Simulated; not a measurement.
Consider TiNi.

Space group P2_1/m; spin-polarised.

```
Ti Ni
1.0
     2.88370    0.00000    0.00000
     0.00000    4.10620    0.00000
    -0.64457    0.00000    4.62268
Ti Ni
2 2
Direct
  0.41130 0.75000 0.71840
  0.58870 0.25000 0.28160
  0.96130 0.25000 0.82520
  0.03870 0.75000 0.17480
```

Computed with DFT PBE, scalar-relativistic, plane waves, PAW.

Which states lie at the band edges, or at the Fermi level if it is a metal?

Answer. The calculation finds no gap at the Fermi level.
The states at the Fermi level: Ti 3d (65 %) and Ni 3d (25 %) by Löwdin projection on a minimal orbital set; in space Ti about 50 % and Ni about 50 %.

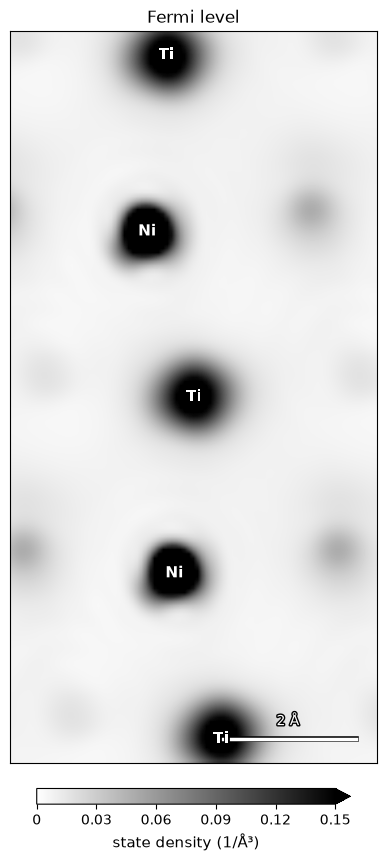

Computed densities of these states (window −0.25 to +0.25 eV about the Fermi level) on the (11̄0) plane of the conventional cell.

The plotted fields are those of the smooth pseudo-waves, so they aren't physical inside the PAW spheres.

Run time: 3 min on 2 threads of Arm Neoverse N1, with other jobs on the host, peak memory 1.2 GiB.
